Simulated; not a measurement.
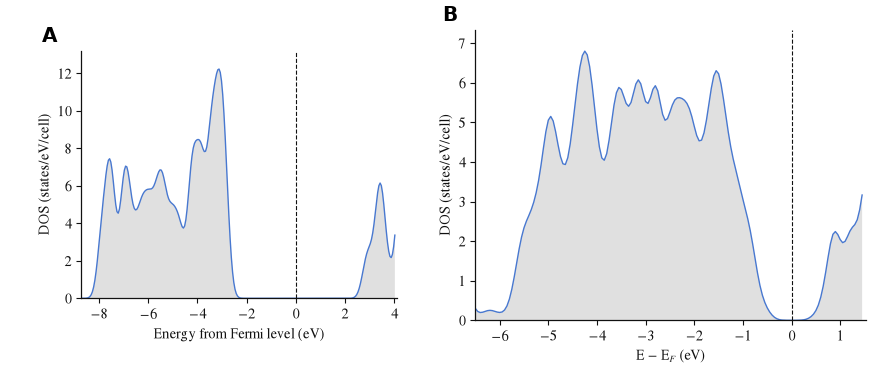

Two computed total densities of states (energies from the Fermi level, put mid-gap where there is a gap; curves built from the levels of the k mesh are broadened by Gaussians of 0.3 to 0.4 eV).

Q: Match each plot to its system.
1. LiTaO₃, space group R3c, 10 atoms in the cell; HSE06, the program
2. GeSe, space group Pnma, 8 atoms in the cell, uniaxial (z) strain −2.0%; r2SCAN, the program

A: A is 1 (LiTaO₃: gap 5.4 eV, 10 atoms in the cell); B is 2 (GeSe: gap 1.0 eV, 8 atoms in the cell).

Of two timed runs behind this, the shorter took 22 s of wall time and the longer 44 s, on 2 threads of AMD EPYC 7R13 (Zen 3), plus one NVIDIA H100 GPU for one of the runs. Shared hosts; development build.
